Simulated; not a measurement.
```yaml
crystal:
  lattice:
    - [5.16369, 0.00000, 0.00000]
    - [-2.58185, 4.47189, 0.00000]
    - [0.00000, 0.00000, 4.21834]
  atoms:
    - { symbol: Ga, position: [0.33333, 0.66667, 0.75000] }
    - { symbol: Ga, position: [0.66667, 0.33333, 0.25000] }
    - { symbol: Fe, position: [0.84029, 0.15971, 0.75000] }
    - { symbol: Fe, position: [0.84029, 0.68057, 0.75000] }
    - { symbol: Fe, position: [0.31943, 0.15971, 0.75000] }
    - { symbol: Fe, position: [0.15971, 0.84029, 0.25000] }
    - { symbol: Fe, position: [0.15971, 0.31943, 0.25000] }
    - { symbol: Fe, position: [0.68057, 0.84029, 0.25000] }
```

Space group P6_3/mmc; spin-polarised. Net moment 13.3 μB in the 8-atom cell of the calculation; other magnetic orders weren't tried. The cell comes from a database of computed structures, not from a measurement.

The calculation used DFT PBE, scalar-relativistic, plane waves, PAW.

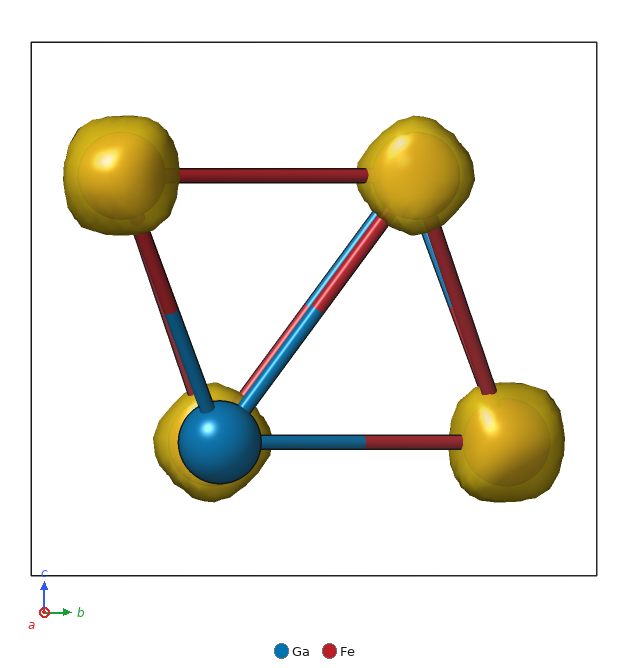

GaFe3. Density of the Kohn–Sham states from −0.25 to +0.25 eV about the Fermi level (the states at the Fermi level), scaled to one electron a cell: yellow surface at 0.08 1/Å³, in the conventional cell seen along the a axis.

Core electrons are frozen (PAW), so the fields are smoothed inside the atomic spheres.

What is the character of these states?

Projected on a minimal set of atomic orbitals (Löwdin), they are Fe 3d (90 %). In space (atomic cells sized by Bader volumes) the density divides as Fe about 95 % and Ga little. It nearly vanishes midway along the shortest Fe–Ga contact. Its net spin polarisation is −24 % (up less down). Little of the density lies between the atoms' surroundings.

Time and hardware: of two timed runs behind this (inputs of 8 atoms), the shorter took 53 s of wall time and the longer 2 min, on 2 threads of Arm Neoverse V1. Launch command: `dft run input.yaml --threads 2 --pin off --max-ram 4096MiB --backend cpu --events-out ev --progress --plain --runs-dir out`. The hosts were shared with other jobs. The program was a development build.
